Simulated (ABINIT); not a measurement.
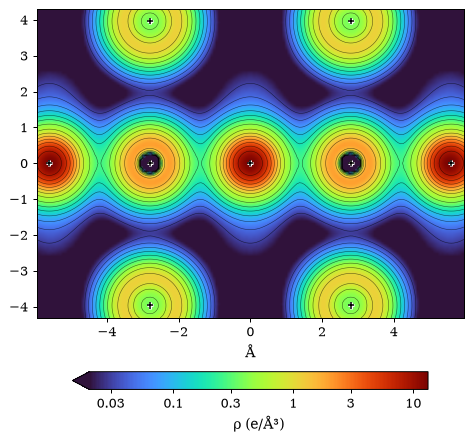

The valence pseudo-density on a plane through atoms (crosses mark nuclei in the plane).

Computed with Kohn-Sham DFT of a periodic cell, PBE, JTH PAW PBE v2.0 (ABINIT).

Candidates:
A. CdI2, a = 4.24 Å, b = 4.24 Å, c = 6.86 Å, α = 90.00°, β = 90.00°, γ = 120.00°. Space group P-3m1.
B. CdTe, a = 6.41 Å, b = 6.41 Å, c = 6.41 Å, α = 90.00°, β = 90.00°, γ = 90.00°. Space group F-43m; computed pressure about 4 GPa in this cell.
C. CsPbCl3, a = 5.61 Å, b = 5.61 Å, c = 5.61 Å, α = 90.00°, β = 90.00°, γ = 90.00°. Space group Pm-3m.

Which candidate gave the map?

Answer. Candidate C: CsPbCl3 on the (101) plane of the conventional cell, which holds Pb, Cs and Cl. Pb–Cl (2.80 Å): ρ at the midpoint is about 0.26 e/Å³. Cs–Cl (3.96 Å): the density is about 0.03 e/Å³ at the midpoint.

Run times: 3 timed runs behind this (inputs of 2 to 5 atoms) took 16 s to 6.6 min of wall time each, on one thread of Arm Neoverse V1 or Intel Xeon Platinum 8375C (Ice Lake). The hosts were shared with other jobs.
